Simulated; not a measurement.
## Al₈CuAs₈: nudged elastic band (part 1 of 3)

The run: nudged elastic band of Al₈CuAs₈ (defect cell, 17 atoms in the cell). Method and program: DFT PBEsol, scalar-relativistic, plane waves, PAW, no spin polarisation.

The structure derives from a Materials Project entry. It belongs to a series of runs on one base structure; here: climbing-image band for the jump of Cu by 1.08 A. Figures and captions count atoms from 1; the log counts them from 0 in places.

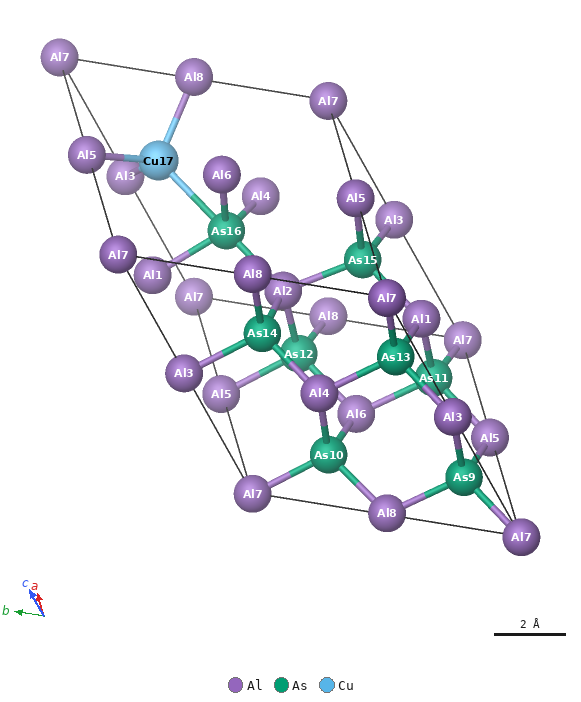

**Figure 1.** The structure as given in the input (ball-and-stick view of the cell of the calculation, seen at an oblique angle; atoms are numbered from 1 in the order of the input). An atom can appear more than once, as a periodic image. Near neighbours in the periodic cell (some may lie outside the picture): Al has 4 As at 2.44 to 2.46 Å; Al has 4 As at 2.44 to 2.52 Å and 1 Cu at 2.56 Å; As has 4 Al at 2.44 to 2.45 Å; As has 4 Al at 2.44 to 2.52 Å and 1 Cu at 2.42 to 2.88 Å; Cu has 3 Al at 2.56 Å and 4 As at 2.42 to 2.88 Å.

### Summary

```tsv
quantity	value
outcome	converged
highest image above the start	0.021 eV
highest image above the end	0.021 eV
electrons treated	163
hardware	4 threads of Intel Xeon @ 2.50GHz (Skylake/Cascade Lake), 16 GiB of memory available, shared host
wall time	2.5 min (CPU time 8.3 min)
peak memory	1.9 GiB
```

### Remarks

The order of the saddle point was not checked.

### The input
```yaml
crystal:
  lattice:
    - [0.0, 5.675801601, -5.675801601]
    - [5.675801601, 5.675801601, 0.0]
    - [5.675801601, 0.0, -5.675801601]
  atoms:
    - { symbol: Al, position: [0.4976442405, 0.0120847518, 0.4976586606] }
    - { symbol: Al, position: [0.5120424148, 0.5160416175, 0.5119352484] }
    - { symbol: Al, position: [0.0045337482, 0.0038718776, 0.4950696673] }
    - { symbol: Al, position: [0.0113597128, 0.497409016, 0.4980697934] }
    - { symbol: Al, position: [0.4950481265, 0.0038480912, 0.0045351212] }
    - { symbol: Al, position: [0.4980739538, 0.4974259092, 0.0113277355] }
    - { symbol: Al, position: [-0.0019072584, -0.0012058293, -0.00192725] }
    - { symbol: Al, position: [0.0035811199, 0.4945740358, 0.0036017598] }
    - { symbol: As, position: [0.1230503823, 0.1224527087, 0.1230747417] }
    - { symbol: As, position: [0.124816774, 0.6249765132, 0.124812362] }
    - { symbol: As, position: [0.625183226, 0.1250234868, 0.1251918137] }
    - { symbol: As, position: [0.6202947053, 0.6204325911, 0.1401511276] }
    - { symbol: As, position: [0.1252010145, 0.1250298353, 0.625187638] }
    - { symbol: As, position: [0.140208653, 0.6204289952, 0.6202890998] }
    - { symbol: As, position: [0.6201521994, 0.1424203979, 0.6201543916] }
    - { symbol: As, position: [0.6370866948, 0.6377070567, 0.6370574908] }
    - { symbol: Cu, position: [0.7832071779, 0.7847803246, 0.7831913076] }
basis:
  ecutwfc: 420
  xc_grid: 2
kpoints:
  mp_grid: { grid: [2, 2, 2], shift: [0.0, 0.0, 0.0] }
hamiltonian:
  xc: pbesol
scf:
  occupations: { method: gaussian, width: 0.02 }
output:
  forces: true
neb:
  images: 5
  f_tol: 0.05
  max_iterations: 70
  order_check: false
  final_atoms:
    - { symbol: Al, position: [0.4950696673, 0.0045337482, 0.4965247069] }
    - { symbol: Al, position: [0.5119352484, 0.5120424148, 0.4599807193] }
    - { symbol: Al, position: [0.0036017598, 0.0035811199, 0.4982430846] }
    - { symbol: Al, position: [0.0045351212, 0.4950481265, 0.4965686611] }
    - { symbol: Al, position: [0.4980697934, 0.0113597128, -0.0068385223] }
    - { symbol: Al, position: [0.4976586606, 0.4976442405, -0.0073876528] }
    - { symbol: Al, position: [-0.00192725, -0.0019072584, 0.0050403376] }
    - { symbol: Al, position: [0.0113277355, 0.4980739538, -0.0068275986] }
    - { symbol: As, position: [0.124812362, 0.124816774, 0.1253943508] }
    - { symbol: As, position: [0.1251918137, 0.625183226, 0.1246014735] }
    - { symbol: As, position: [0.625187638, 0.1252010145, 0.1245815122] }
    - { symbol: As, position: [0.6370574908, 0.6370866948, 0.0881487576] }
    - { symbol: As, position: [0.1230747417, 0.1230503823, 0.6314221673] }
    - { symbol: As, position: [0.1401511276, 0.6202947053, 0.619121576] }
    - { symbol: As, position: [0.6202890998, 0.140208653, 0.619073252] }
    - { symbol: As, position: [0.6201543916, 0.6201521994, 0.6172730112] }
    - { symbol: Cu, position: [0.7831913076, 0.7832071779, 0.64882119] }
```

Command:
```bash
dft run input.yaml --threads 4 --pin off --max-ram 10240MiB --backend cpu --events-out ev --progress --plain --runs-dir out
```

### The program's output
```
Warning: neb: disabling space-group detection — the band's intermediate images generally break the endpoint symmetry, so no spatial operation reduces the k-mesh or symmetrises the density, except that a semilocal band can use its path's symmetry ahead of convergence; time reversal is kept, so that k and −k are solved as one point where they differ and the mesh holds both, and exact exchange and, on two spinor components, a DFT+U term hold to it where the run has them: on two components no moment then forms, and a state that bears one, which a typed moment (crystal.atoms[].spin; refused beside efield: under a hybrid functional) reaches, can lie lower, under hf by electronvolts; crystal.symmetry.detect: false (a key that needs symmetry detection or time reversal refuses this as the deck is read) with time_reversal: false beside it drops time reversal too
Engine: dft, x86_64-unknown-linux-gnu
Pseudopotentials: kind: paw
Pseudopotential: Al, paw, valence charge 3, recommended cutoff 420 eV (normal), Al.paw
Pseudopotential: As, paw, valence charge 15, recommended cutoff 420 eV (normal), As.paw
Pseudopotential: Cu, paw, valence charge 19, recommended cutoff 420 eV (normal), Cu.paw
Functional definition: PBEsol
  exchange = pbesol_x
  correlation = pbesol_c
parallel-image band execution: 2 concurrent image workers
NEB image 0
Crystal: 17 atoms, lattice volume = 365.689 Å³
Basis set: ecut = 420 eV, 7119 PW (Γ), exchange–correlation on 108×108×108 points (8 copies of the dense FFT grid, shifted against one another)
Bands: 99, of which v1, the nominal top of the filled ones, is band 82 counted from 1 (81 counted from 0)
Symmetry: 1 space group operations
k-points: 8
Non-local potential: Al, projectors of the file, l = 0: 2, l = 1: 2, l = 2: 1
Non-local potential: As, projectors of the file, l = 0: 2, l = 1: 2, l = 2: 3, l = 3: 1
Non-local potential: Cu, projectors of the file, l = 0: 3, l = 1: 2, l = 2: 3, l = 3: 1
PAW form: soft (Blöchl's): semilocal exchange-correlation on the pseudo side does not see the compensation charge
PAW frozen core: Al, regenerated for the run's functional, and the local potential with it (the file was generated under x = pbe(κ = 0.804, μ = 0.2195149727645171), c = pbe(β = 0.06672455060314922))
PAW frozen core: As, regenerated for the run's functional, and the local potential with it (the file was generated under x = pbe(κ = 0.804, μ = 0.2195149727645171), c = pbe(β = 0.06672455060314922))
PAW frozen core: Cu, regenerated for the run's functional, and the local potential with it (the file was generated under x = pbe(κ = 0.804, μ = 0.2195149727645171), c = pbe(β = 0.06672455060314922))
PAW one-centre angular grid: Al, 110 points (default); XC on 64 Gauss nodes
PAW one-centre angular grid: As, 590 points (default); XC on 64 Gauss nodes
PAW one-centre angular grid: Cu, 590 points (default); XC on 64 Gauss nodes
Initial density: superposition of atomic densities (neutral atoms: chi_scale 0, normalization atom), corrected by the library's trained network
Initial wavefunctions: pseudopotential atomic-orbital guess
Functional: x = pbesol(κ = 0.804, μ = 0.12345679012345678), c = pbesol(β = 0.046)
SCF iter   1: F=—  HF=-49293.811921 eV  |F-HF|=—  |Δ(HF+E_count)|=         —  Δρ=3.67e-3  dr2=1.27e-1  ethr=1.77e-3  ⟨swp⟩=7.2  Hψ=3176  notcnv=0  defer=6
preconditioner: auto → Resta (q_TF=auto, 2.385 Å⁻¹)  ε∞=5.2  [insulator: Δε(μ)=0.039 eV  Ē_g=8.238 eV  σ=0.020 eV  W_gap=0.83  n_scr=64 (ndim 8)  ℏωp=16.8 eV  f_vac=0.009  D(μ)=5.57/eV (n_scr^D=26)  ε∞_Penn≈5.2]
SCF iter   2: F=—  HF=-49293.785435 eV  |F-HF|=—  |Δ(HF+E_count)|=   2.65e-2  Δρ=1.81e-3  dr2=3.50e-2  ethr=7.76e-5  ⟨swp⟩=2.4  Hψ=1121  notcnv=0  defer=77
SCF iter   3: F=—  HF=-49293.781033 eV  |F-HF|=—  |Δ(HF+E_count)|=   4.40e-3  Δρ=1.47e-3  dr2=1.38e-2  ethr=2.15e-5  ⟨swp⟩=2.4  Hψ=986  notcnv=0  defer=77
SCF iter   4: F=—  HF=-49293.779359 eV  |F-HF|=—  |Δ(HF+E_count)|=   1.67e-3  Δρ=4.99e-4  dr2=1.68e-3  ethr=8.47e-6  ⟨swp⟩=2.0  Hψ=953  notcnv=0  defer=77
SCF iter   5: F=—  HF=-49293.779426 eV  |F-HF|=—  |Δ(HF+E_count)|=   6.63e-5  Δρ=2.57e-4  dr2=2.49e-4  ethr=1.03e-6  ⟨swp⟩=2.0  Hψ=954  notcnv=0  defer=77
SCF iter   6: F=—  HF=-49293.779402 eV  |F-HF|=—  |Δ(HF+E_count)|=   2.38e-5  Δρ=1.34e-4  dr2=8.86e-5  ethr=1.53e-7  ⟨swp⟩=2.0  Hψ=1368  notcnv=0  defer=77
SCF iter   7: F=—  HF=-49293.779322 eV  |F-HF|=—  |Δ(HF+E_count)|=   7.99e-5  Δρ=3.16e-5  dr2=4.73e-6  ethr=5.44e-8  ⟨swp⟩=2.0  Hψ=882  notcnv=0  defer=77
SCF iter   8: F=—  HF=-49293.779325 eV  |F-HF|=—  |Δ(HF+E_count)|=   3.36e-6  Δρ=1.41e-5  dr2=1.70e-6  ethr=2.90e-9  ⟨swp⟩=2.0  Hψ=1315  notcnv=0  defer=77
SCF iter   9: F=-49293.779325 eV  HF=-49293.779325 eV  |F-HF|=2.49e-8  |Δ(HF+E_count)|=   1.13e-7  Δρ=2.93e-6  dr2=4.42e-8  ethr=6.13e-11  ⟨swp⟩=3.0  Hψ=2840  notcnv=0
SCF 1 converged in 9 iterations: F = -49293.779325 eV  dr2 = 4.42e-8
  greatest PAW one-centre occupation: 1.000 electrons in one spin orbital (limit 2), on the Cu atom at site 16 (counted from 0), in its partial waves of l = 0
NSCF: frozen V_eff on 8 k-points
NEB image 6
SCF iter   1: F=—  HF=-49293.812000 eV  |F-HF|=—  |Δ(HF+E_count)|=         —  Δρ=3.67e-3  dr2=1.26e-1  ethr=1.77e-3  ⟨swp⟩=7.2  Hψ=3200  notcnv=0  defer=2
SCF iter   2: F=—  HF=-49293.785460 eV  |F-HF|=—  |Δ(HF+E_count)|=   2.65e-2  Δρ=1.82e-3  dr2=3.52e-2  ethr=7.75e-5  ⟨swp⟩=2.4  Hψ=1125  notcnv=0  defer=77
SCF iter   3: F=—  HF=-49293.781064 eV  |F-HF|=—  |Δ(HF+E_count)|=   4.40e-3  Δρ=1.48e-3  dr2=1.40e-2  ethr=2.16e-5  ⟨swp⟩=2.4  Hψ=986  notcnv=0  defer=77
SCF iter   4: F=—  HF=-49293.779352 eV  |F-HF|=—  |Δ(HF+E_count)|=   1.71e-3  Δρ=5.00e-4  dr2=1.70e-3  ethr=8.60e-6  ⟨swp⟩=2.0  Hψ=953  notcnv=0  defer=77
SCF iter   5: F=—  HF=-49293.779424 eV  |F-HF|=—  |Δ(HF+E_count)|=   7.24e-5  Δρ=2.64e-4  dr2=2.63e-4  ethr=1.04e-6  ⟨swp⟩=2.0  Hψ=958  notcnv=0  defer=77
SCF iter   6: F=—  HF=-49293.779399 eV  |F-HF|=—  |Δ(HF+E_count)|=   2.50e-5  Δρ=1.36e-4  dr2=9.25e-5  ethr=1.61e-7  ⟨swp⟩=2.0  Hψ=1393  notcnv=0  defer=77
SCF iter   7: F=—  HF=-49293.779322 eV  |F-HF|=—  |Δ(HF+E_count)|=   7.72e-5  Δρ=3.37e-5  dr2=5.58e-6  ethr=5.68e-8  ⟨swp⟩=2.0  Hψ=857  notcnv=0  defer=77
SCF iter   8: F=—  HF=-49293.779325 eV  |F-HF|=—  |Δ(HF+E_count)|=   3.40e-6  Δρ=1.40e-5  dr2=1.59e-6  ethr=3.42e-9  ⟨swp⟩=2.2  Hψ=1310  notcnv=0  defer=77
SCF iter   9: F=-49293.779325 eV  HF=-49293.779325 eV  |F-HF|=2.63e-8  |Δ(HF+E_count)|=   9.68e-8  Δρ=2.91e-6  dr2=4.22e-8  ethr=6.13e-11  ⟨swp⟩=3.0  Hψ=2843  notcnv=0
SCF 2 converged in 9 iterations: F = -49293.779325 eV  dr2 = 4.22e-8
[... from here on the iterations of each SCF are left out, up to the last one ...]
NSCF: frozen V_eff on 8 k-points
NEB end point (image 0): max|allowed force component| = 1.604e-2 eV/Å (the criterion of neb.relax_end_points is 1.000e-2)
NEB end point (image 6): max|allowed force component| = 1.605e-2 eV/Å (the criterion of neb.relax_end_points is 1.000e-2)
NEB image 1
preconditioner: auto → Resta (q_TF=auto, 2.385 Å⁻¹)  ε∞=5.2  [insulator: Δε(μ)=0.029 eV  Ē_g=8.237 eV  σ=0.020 eV  W_gap=0.70  n_scr=64 (ndim 8)  ℏωp=16.8 eV  f_vac=0.009  D(μ)=9.06/eV (n_scr^D=58)  ε∞_Penn≈5.2]
preconditioner: auto → Kerker (q_TF=auto, 2.385 Å⁻¹)  [metal: Δε(μ)=0.019 eV  Ē_g=8.242 eV  σ=0.020 eV  W_gap=0.49  n_scr=64 (ndim 8)  ℏωp=16.8 eV  f_vac=0.008  D(μ)=12.07/eV (n_scr^D=88)]
SCF 3 converged in 11 iterations: F = -49293.761493 eV  dr2 = 7.29e-8
NEB image 2
preconditioner: auto → Kerker (q_TF=auto, 2.385 Å⁻¹)  [metal: Δε(μ)=0.006 eV  Ē_g=8.236 eV  σ=0.020 eV  W_gap=0.16  n_scr=64 (ndim 8)  ℏωp=16.8 eV  f_vac=0.009  D(μ)=13.87/eV (n_scr^D=112)]
SCF 4 converged in 11 iterations: F = -49293.733164 eV  dr2 = 4.82e-8
NEB image 3
preconditioner: auto → Resta (q_TF=auto, 2.385 Å⁻¹)  ε∞=5.2  [insulator: Δε(μ)=0.028 eV  Ē_g=8.236 eV  σ=0.020 eV  W_gap=0.67  n_scr=64 (ndim 8)  ℏωp=16.8 eV  f_vac=0.009  D(μ)=9.80/eV (n_scr^D=58)  ε∞_Penn≈5.2]
SCF 5 converged in 9 iterations: F = -49293.720368 eV  dr2 = 8.69e-8
NEB image 4
preconditioner: auto → Kerker (q_TF=auto, 2.385 Å⁻¹)  [metal: Δε(μ)=0.004 eV  Ē_g=8.236 eV  σ=0.020 eV  W_gap=0.10  n_scr=64 (ndim 8)  ℏωp=16.8 eV  f_vac=0.009  D(μ)=13.99/eV (n_scr^D=112)]
SCF 6 converged in 11 iterations: F = -49293.733306 eV  dr2 = 4.77e-8
NEB image 5
preconditioner: auto → Resta (q_TF=auto, 2.385 Å⁻¹)  ε∞=5.2  [insulator: Δε(μ)=0.041 eV  Ē_g=8.237 eV  σ=0.020 eV  W_gap=0.85  n_scr=64 (ndim 8)  ℏωp=16.8 eV  f_vac=0.009  D(μ)=6.31/eV (n_scr^D=26)  ε∞_Penn≈5.2]
preconditioner: auto → Kerker (q_TF=auto, 2.385 Å⁻¹)  [metal: Δε(μ)=0.018 eV  Ē_g=8.242 eV  σ=0.020 eV  W_gap=0.47  n_scr=64 (ndim 8)  ℏωp=16.8 eV  f_vac=0.008  D(μ)=11.72/eV (n_scr^D=64)]
SCF 7 converged in 11 iterations: F = -49293.761873 eV  dr2 = 7.16e-8
NEB iter   1: max|band force component| = 4.788e-1 eV/Å  barrier→ = 0.0590 eV  barrier← = 0.0590 eV  CI = image 3  Δτ_max = 0.0239 Å  (71 SCF iters)
NEB image 1
Initial density: handed on by an earlier stage of this run
Initial wavefunctions: those handed on with the density
preconditioner: auto → Resta (q_TF=auto, 2.385 Å⁻¹)  ε∞=5.2  [insulator: Δε(μ)=0.021 eV  Ē_g=8.238 eV  σ=0.020 eV  W_gap=0.54  n_scr=64 (ndim 8)  ℏωp=16.8 eV  f_vac=0.004  D(μ)=12.63/eV (n_scr^D=112)  ε∞_Penn≈5.2]
preconditioner: auto → Kerker (q_TF=auto, 2.385 Å⁻¹)  [metal: Δε(μ)=0.016 eV  Ē_g=8.237 eV  σ=0.020 eV  W_gap=0.42  n_scr=64 (ndim 8)  ℏωp=16.8 eV  f_vac=0.004  D(μ)=14.20/eV (n_scr^D=112)]
SCF 8 converged in 8 iterations: F = -49293.767534 eV  dr2 = 2.80e-8
NEB image 2
preconditioner: auto → Resta (q_TF=auto, 2.385 Å⁻¹)  ε∞=5.2  [insulator: Δε(μ)=0.054 eV  Ē_g=8.237 eV  σ=0.020 eV  W_gap=0.94  n_scr=64 (ndim 8)  ℏωp=16.8 eV  f_vac=0.004  D(μ)=2.31/eV (n_scr^D=8)  ε∞_Penn≈5.2]
SCF 9 converged in 8 iterations: F = -49293.748694 eV  dr2 = 3.43e-8
```
